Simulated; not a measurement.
## Single-point calculation, with input and output: Zn32PO31 (part 2 of 3)

The same run, continued: Zn32PO31 (defect cell, 64 atoms in the cell); DFT PBE, scalar-relativistic, plane waves, PAW, spin-polarised; cutoff 420 eV, 2×2×2 k-mesh, Gaussian smearing of 0.05 eV, collinear spins. The structure derives from a Materials Project entry.

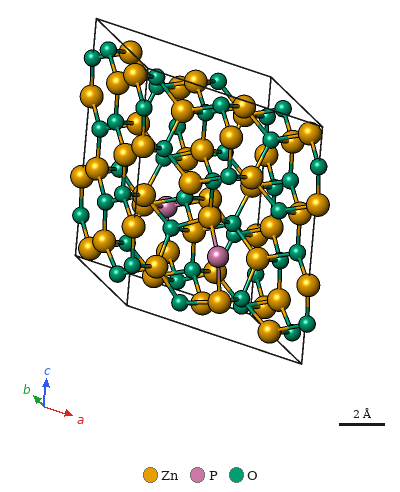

**Figure 1.** The input geometry (ball-and-stick view of the cell of the calculation, seen slightly off an axis).

**Output, continued**
```
--- Forces (eV/Å), atoms counted from 1 ---
  atom   1  Zn    -0.00353799    -0.00665148     0.00750183
  atom   2  Zn    -0.00027268     0.00255565     0.00288058
  atom   3  Zn     0.00327993    -0.00315161    -0.00280664
  atom   4  Zn     0.00002624    -0.00221410    -0.00173959
  atom   5  Zn    -0.00259377    -0.00503752    -0.00968656
  atom   6  Zn    -0.02182514    -0.00443949    -0.00505588
  atom   7  Zn    -0.00187629    -0.00861424     0.00494148
  atom   8  Zn    -0.00404084    -0.00034876    -0.00171125
  atom   9  Zn    -0.00320682     0.00687310     0.00311375
  atom  10  Zn    -0.00157850     0.00109701     0.00142708
  atom  11  Zn    -0.01153127     0.00201079     0.00985358
  atom  12  Zn    -0.00241058    -0.00225611    -0.00156468
  atom  13  Zn    -0.00008941    -0.00054416    -0.00259369
  atom  14  Zn     0.00302615    -0.00180619    -0.00326507
  atom  15  Zn    -0.00090829     0.00274745    -0.00239256
  atom  16  Zn     0.00094301    -0.00567382    -0.00839604
  atom  17  Zn     0.00430999     0.01045801    -0.00090418
  atom  18  Zn    -0.00952027     0.01204511     0.03485836
  atom  19  Zn    -0.00066084     0.00388107     0.00137783
  atom  20  Zn     0.00056015    -0.00028232    -0.00019918
  atom  21  Zn    -0.00134918     0.00100789    -0.00375792
  atom  22  Zn     0.00525054     0.00489122     0.00372984
  atom  23  Zn     0.00626884     0.00260636    -0.00495971
  atom  24  Zn    -0.00274244     0.00182845     0.00087789
  atom  25  Zn    -0.00009283     0.00820299     0.00128378
  atom  26  Zn     0.00253776     0.00085162    -0.01297026
  atom  27  Zn     0.00306744    -0.00565545    -0.00169309
  atom  28  Zn    -0.00105287     0.00141336     0.01193620
  atom  29  Zn    -0.00235600     0.00230508    -0.00347944
  atom  30  Zn     0.00811479     0.00034753     0.00139222
  atom  31  Zn     0.00147805     0.00499119     0.00277571
  atom  32  Zn     0.00252667    -0.00241812    -0.00341685
  atom  33  P      0.02511785     0.00867125    -0.02520027
  atom  34  O     -0.00334163     0.00440448    -0.00769504
  atom  35  O      0.00027407    -0.00041276    -0.00242228
  atom  36  O     -0.00044738    -0.00028581     0.00327442
  atom  37  O     -0.00482522    -0.00044132     0.00749115
  atom  38  O     -0.00080193    -0.00139360     0.00195946
  atom  39  O      0.00304399     0.00103464     0.00156750
  atom  40  O      0.00261756    -0.00097725    -0.00001398
  atom  41  O     -0.00026372    -0.00116681     0.00142799
  atom  42  O      0.02894289    -0.01435759    -0.00208243
  atom  43  O     -0.00190013     0.00497061    -0.00342524
  atom  44  O      0.00028211     0.00213166    -0.00187390
  atom  45  O      0.00189759    -0.00279064     0.00622348
  atom  46  O      0.00238597    -0.00276800    -0.00364000
  atom  47  O      0.00201430    -0.00244867    -0.00006635
  atom  48  O      0.00368238     0.00281767     0.00558020
  atom  49  O     -0.00338908     0.00503495    -0.00377852
  atom  50  O      0.00039072     0.00790725     0.00099779
  atom  51  O      0.00160345    -0.00578289    -0.00318781
  atom  52  O     -0.00071685    -0.00010961    -0.00140386
  atom  53  O      0.00251025    -0.00152339     0.00364445
  atom  54  O     -0.00170526    -0.00830700     0.00426503
  atom  55  O     -0.00412137    -0.00328280     0.00276540
  atom  56  O     -0.00112952    -0.00046838     0.00146179
  atom  57  O      0.00198640    -0.00457072     0.00170581
  atom  58  O     -0.00785734    -0.00247999    -0.00015906
  atom  59  O      0.00001171     0.00139854     0.00312057
  atom  60  O     -0.00048745     0.00248969    -0.00644698
  atom  61  O      0.00213938    -0.00079821     0.00719610
  atom  62  O     -0.00604010    -0.00669479     0.00487334
  atom  63  O     -0.01215058    -0.00401107    -0.01480745
  atom  64  O      0.00053473     0.00319199     0.00129263
  max |Σ_I F_I| component: 1.94e-6 eV/Å
--- Band table (eV; the first three rows and the last of 16) ---
  k-point 0 ↑: bands = ["-11.2362", "-10.9643", "-10.9318", "-10.8341", "-10.8139", "-10.7642", "-10.7474", "-10.7300", "-10.7205", "-10.6480", ... 143 levels left out ..., "2.3964", "2.4004", "2.4165", "2.4209", "2.4303", "2.4343", "2.4389", "2.4420", "2.4486", "2.4668", "2.4711", "2.4812", "2.4929", "2.5067", "2.5073", "2.5167", "2.5262", "2.5298", "2.5573", "2.5633", "2.5724", "2.5868", "2.6125", "2.6311", "2.6392", "2.6447", "2.6565", "2.6604", "2.6668",
      "2.6788", "2.6866", "2.6929", "2.7048", "2.7091", "2.7177", "2.7273", "2.7346", "2.7393", "2.7967", "2.8068", "3.1037", "3.1363", "3.1559", "3.1658", "3.1781", "3.1970", "3.2955", "3.3658", "3.3862", "3.4110", "3.4217", "3.4582", "3.4765", "3.4885", "3.4928", "3.5167", "3.5198", "3.5386", "3.5462", "3.5835", "3.6385", "3.9418", "3.9664", "4.0530", "4.0867", "4.1016", "4.1203", "4.1827", "4.2334",
      "4.2606", "4.2801", "4.2881", "4.2933", "4.3115", "4.3264", "4.3349", "4.4103", "4.5173", "4.5318", "4.5788", "4.5971", "4.6735", "4.7935", "4.8221", "5.0026", "5.0063", "5.0164", "5.0302", "5.0726", "5.1257", "5.1670", "5.1692", "5.1900", "5.2010", "5.2293", "5.2786", "5.2854", "5.3037", "5.3283", "5.3561", "5.3769", "5.4177", "5.4570", "5.5725", "5.6728", "5.7248", "5.7427", "5.7692", "5.7959",
      "5.8293", "5.8442", "5.8503", "5.8709", "5.9277", "5.9451", "5.9905", "5.9937", "6.0359", "6.0402", "6.0551", "6.0672", "6.0857", "6.1190", "6.1544", "6.2257", "6.2423", "6.2790", "6.3593", "6.4157", "6.6170", "6.6715", "6.7054", "7.1567", "7.2063", "7.2426", "7.8959", "10.3441", "10.3495", "11.1725", "11.3143", "11.4071", "11.5418", "11.5898", "11.6154", "11.6619", "11.7760", "11.9833", "12.1742", "12.5608",
      "12.7430", "12.7972", "12.8347", "12.9065", "13.0084", "13.1837", "13.2823", "13.4115", "13.4930", "13.5369", "13.6228", "13.6598", "13.7410", "13.7553", "13.8505", "14.2619", "14.3233", "14.4171", "14.4711", "14.5640", "14.6780", "14.7840", "14.8375", "14.8484", "14.9876", "15.0362", "15.2243", "15.2503", "15.3130", "15.3326", "15.3529", "15.4047", "15.4188", "15.4803", "15.4994", "15.5699", "15.5929", "15.6415", "15.6880", "15.8104",
      "15.8727", "15.9331", "15.9628", "15.9977", "16.0940", "16.1673", "16.2150", "16.3301", "16.4689", "16.5200", "16.5648"]
  k-point 1 ↑: bands = ["-11.1761", "-11.1315", "-10.8340", "-10.8159", "-10.8005", "-10.7824", "-10.7403", "-10.7014", "-10.6573", "-10.6545", ... 143 levels left out ..., "2.3864", "2.3988", "2.4028", "2.4042", "2.4089", "2.4169", "2.4208", "2.4389", "2.4429", "2.4577", "2.4673", "2.4733", "2.4879", "2.4923", "2.5010", "2.5120", "2.5224", "2.5307", "2.5541", "2.5592", "2.5629", "2.5646", "2.5813", "2.5981", "2.6021", "2.6202", "2.6257", "2.6690", "2.6723",
      "2.6946", "2.7171", "2.7462", "2.7653", "2.7748", "2.7845", "2.7893", "2.8020", "2.8103", "2.8237", "3.0241", "3.0465", "3.0751", "3.0883", "3.1151", "3.1235", "3.1464", "3.1528", "3.1878", "3.2204", "3.2788", "3.2906", "3.4491", "3.4625", "3.5271", "3.5715", "3.6951", "3.7265", "3.7754", "3.8042", "3.8235", "3.8308", "3.8684", "3.8895", "3.9389", "3.9462", "3.9716", "3.9989", "4.0457", "4.0851",
      "4.1226", "4.1282", "4.1719", "4.2052", "4.2384", "4.2609", "4.3038", "4.3955", "4.4308", "4.4697", "4.5029", "4.5818", "4.8920", "4.9086", "5.0000", "5.0021", "5.0968", "5.1094", "5.1258", "5.1628", "5.1890", "5.2110", "5.2167", "5.2779", "5.3123", "5.3653", "5.3792", "5.4445", "5.5120", "5.5190", "5.5459", "5.5507", "5.5780", "5.5907", "5.6148", "5.6198", "5.6391", "5.6569", "5.6725", "5.7024",
      "5.7507", "5.7649", "5.7919", "5.8234", "5.8367", "5.8552", "5.8765", "5.8993", "5.9343", "5.9590", "5.9855", "6.0203", "6.0286", "6.0829", "6.1582", "6.1804", "6.1870", "6.2581", "6.3539", "6.4461", "6.5181", "6.6321", "6.6852", "6.8953", "7.1687", "7.2155", "8.8601", "8.9416", "11.1001", "11.2678", "11.2971", "11.3293", "11.7425", "11.8334", "11.9189", "12.0035", "12.1019", "12.1319", "12.2281", "12.2564",
      "12.3361", "12.4158", "12.5021", "12.5719", "12.6863", "12.7828", "12.9708", "13.2209", "13.6101", "13.7354", "13.8904", "14.0378", "14.1695", "14.2315", "14.2542", "14.3574", "14.4071", "14.4805", "14.5290", "14.5823", "14.6771", "14.7717", "14.7821", "14.9461", "14.9869", "15.0147", "15.0818", "15.0992", "15.1597", "15.1877", "15.2566", "15.2886", "15.3269", "15.4122", "15.4335", "15.4829", "15.5123", "15.5312", "15.6080", "15.6207",
      "15.6965", "15.8053", "15.8957", "15.9552", "16.0214", "16.1254", "16.1708", "16.2642", "16.3170", "16.4296", "16.5196"]
  k-point 2 ↑: bands = ["-11.1063", "-11.0530", "-10.9624", "-10.9236", "-10.7815", "-10.7660", "-10.7492", "-10.7207", "-10.6961", "-10.6586", ... 143 levels left out ..., "2.3907", "2.3966", "2.4057", "2.4142", "2.4218", "2.4358", "2.4381", "2.4441", "2.4559", "2.4656", "2.4730", "2.4811", "2.4865", "2.4958", "2.5046", "2.5182", "2.5339", "2.5415", "2.5462", "2.5516", "2.5573", "2.5731", "2.5915", "2.5990", "2.6041", "2.6147", "2.6359", "2.6558", "2.6628",
      "2.6915", "2.7088", "2.7266", "2.7292", "2.7369", "2.7477", "2.7516", "2.7607", "2.7673", "2.7767", "3.0528", "3.0738", "3.0916", "3.1300", "3.1393", "3.1610", "3.2490", "3.2730", "3.2918", "3.3087", "3.3390", "3.3759", "3.4246", "3.4569", "3.4861", "3.5186", "3.5530", "3.5801", "3.6035", "3.6272", "3.7077", "3.7479", "3.7696", "3.8250", "3.9179", "3.9872", "4.0326", "4.0653", "4.1079", "4.1313",
      "4.1895", "4.1971", "4.2150", "4.3219", "4.4112", "4.4846", "4.5052", "4.5418", "4.6057", "4.6255", "4.6682", "4.6824", "4.7175", "4.7618", "4.9046", "4.9332", "4.9684", "4.9919", "5.0103", "5.0475", "5.0610", "5.1553", "5.2063", "5.2165", "5.2800", "5.3115", "5.3351", "5.3960", "5.4536", "5.5109", "5.5189", "5.5384", "5.5536", "5.5668", "5.6350", "5.6576", "5.6703", "5.7053", "5.7265", "5.7487",
      "5.7610", "5.7672", "5.7863", "5.7947", "5.8266", "5.8638", "5.8835", "5.8911", "5.9100", "5.9126", "5.9851", "5.9990", "6.0311", "6.0516", "6.1684", "6.2348", "6.2520", "6.2960", "6.3824", "6.4120", "6.4767", "6.5692", "6.6135", "6.9899", "7.1037", "7.2016", "9.4408", "9.4950", "10.2752", "10.3654", "11.3353", "11.5324", "11.5864", "11.6106", "11.6716", "11.8431", "11.9992", "12.0621", "12.2858", "12.3899",
      "12.4727", "12.6513", "12.7388", "12.8400", "13.0587", "13.1528", "13.3209", "13.3892", "13.5339", "13.5771", "13.7235", "13.8121", "13.8769", "14.0537", "14.1709", "14.3091", "14.4035", "14.5016", "14.5441", "14.5911", "14.6713", "14.6784", "14.9006", "14.9317", "15.0189", "15.0591", "15.1035", "15.1397", "15.1858", "15.2358", "15.3172", "15.3374", "15.3845", "15.4084", "15.4696", "15.5314", "15.5671", "15.5882", "15.6655", "15.7045",
      "15.7315", "15.8038", "15.8697", "15.9640", "16.1166", "16.1552", "16.2695", "16.3411", "16.4506", "16.5646", "16.6136"]
```

Timing: the run behind this (64 atoms in its input) took 6.9 min of wall time on 8 threads of Arm Neoverse N1, with a peak memory of 10 GiB. The command was `dft run input.yaml --threads 8 --pin off --max-ram 16384MiB --backend cpu --events-out ev --progress --plain --runs-dir out`. The host was shared, so the time is rough. The program was a development build.
